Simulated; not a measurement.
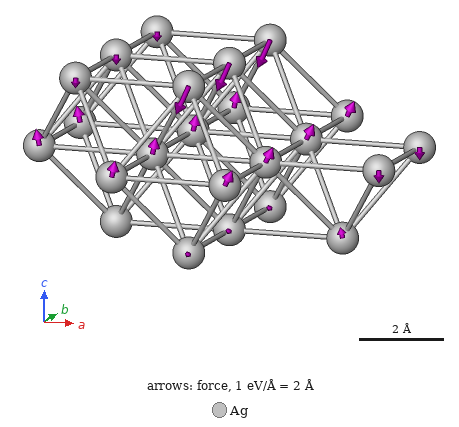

Starting geometry of a slab of composition Ag (cut from the Fm-3m phase) with the computed forces as purple arrows. Style: ball-and-stick. Shown: the atoms within 5.0 Å of the atom that moves most (axes of the 1 × 2 repeat of the cell, outlined in the plane, without the vacuum), slightly off an axis.

Case: stripe over 3 of 6 cells, two steps. 12 atoms are held fixed.

Method: DFT PBEsol, scalar-relativistic, plane waves, PAW.

The input:
```yaml
crystal:
  lattice:
    - [17.2014100833, 0.0, 0.0]
    - [0.0, 2.8669016806, 0.0]
    - [0.0, 0.0, 20.1088224773]
  atoms:
    - { symbol: Ag, position: [0.0, 0.0, 0.0745941241] }
    - { symbol: Ag, position: [0.0833333333, 0.5, 0.1754058759] }
    - { symbol: Ag, position: [0.1666666667, 0.0, 0.0745941241] }
    - { symbol: Ag, position: [0.25, 0.5, 0.1754058759] }
    - { symbol: Ag, position: [0.3333333333, 0.0, 0.0745941241] }
    - { symbol: Ag, position: [0.4166666667, 0.5, 0.1754058759] }
    - { symbol: Ag, position: [0.5, 1.0, 0.0745941241] }
    - { symbol: Ag, position: [0.5833333333, 0.5, 0.1754058759] }
    - { symbol: Ag, position: [0.6666666667, 0.0, 0.0745941241] }
    - { symbol: Ag, position: [0.75, 0.5, 0.1754058759] }
    - { symbol: Ag, position: [0.8333333333, 0.0, 0.0745941241] }
    - { symbol: Ag, position: [0.9166666667, 0.5, 0.1754058759] }
    - { symbol: Ag, position: [0.0, 0.0, 0.2762176276] }
    - { symbol: Ag, position: [0.0833333333, 0.5, 0.3770293793] }
    - { symbol: Ag, position: [0.1666666667, 0.0, 0.2762176276] }
    - { symbol: Ag, position: [0.25, 0.5, 0.3770293793] }
    - { symbol: Ag, position: [0.3333333333, 0.0, 0.2762176276] }
    - { symbol: Ag, position: [0.4166666667, 0.5, 0.3770293793] }
    - { symbol: Ag, position: [0.5, 1.0, 0.2762176276] }
    - { symbol: Ag, position: [0.5833333333, 0.5, 0.3770293793] }
    - { symbol: Ag, position: [0.6666666667, 0.0, 0.2762176276] }
    - { symbol: Ag, position: [0.75, 0.5, 0.3770293793] }
    - { symbol: Ag, position: [0.8333333333, 0.0, 0.2762176276] }
    - { symbol: Ag, position: [0.9166666667, 0.5, 0.3770293793] }
    - { symbol: Ag, position: [0.0, 0.0, 0.4778411311] }
    - { symbol: Ag, position: [0.1666666667, 0.0, 0.4778411311] }
    - { symbol: Ag, position: [0.3333333333, 0.0, 0.4778411311] }
basis:
  ecutwfc: 420
kpoints:
  mp_grid: { grid: [2, 12, 1] }
hamiltonian:
  xc: pbesol
scf:
  occupations: { method: gaussian, width: 0.1 }
output:
  forces: true
  eigenvalues: true
  populations: true
  write_density: true
  write_potential: true
  elf: true
  volumetric_format: npy
relax:
  adjacent_minimum: "off"
  f_tol: 0.02
  max_steps: 45
  constraints: [{ sites: [0, 1, 2, 3, 4, 5, 6, 7, 8, 9, 10, 11] }]
efield:
  axis: 3
  dipole_correction: true
  ramp_width: 0.04
```

Run as
```bash
dft run input.yaml --threads 4 --pin off --max-ram 11264MiB --backend cpu --events-out ev --progress --plain --runs-dir out
```

Question: What follows when this structure is relaxed?

Answer: It isn't relaxed: the largest force vector, on Ag atoms, is 0.39 eV/Å. The final displacements follow the starting forces only in part (cosine between the two patterns 0.75). The largest moves, 0.13 Å, are those of Ag25 and Ag27. Ag27 goes at 22° to the normal (−c side). The cell stays as it was. Among the contacts that change: Ag16–Ag27 2.867 → 2.782 Å, Ag18–Ag27 2.867 → 2.813 Å, Ag16–Ag18 2.867 → 2.919 Å, Ag26–Ag27 2.867 → 2.818 Å. Over 2 accepted moves (3 points after the start) the energy falls by 70.3 meV per cell of the calculation. The largest force component left free by the constraints goes from 0.36 to 0.012 eV/Å. 1 step only repeated the SCF at the same geometry.

The PBEsol relaxation behind this (27 atoms in its input) took 7.4 min of wall time on 4 threads of Intel Xeon Platinum 8375C (Ice Lake), with a peak memory of 6.7 GiB. The host was shared, and the program was a development build.
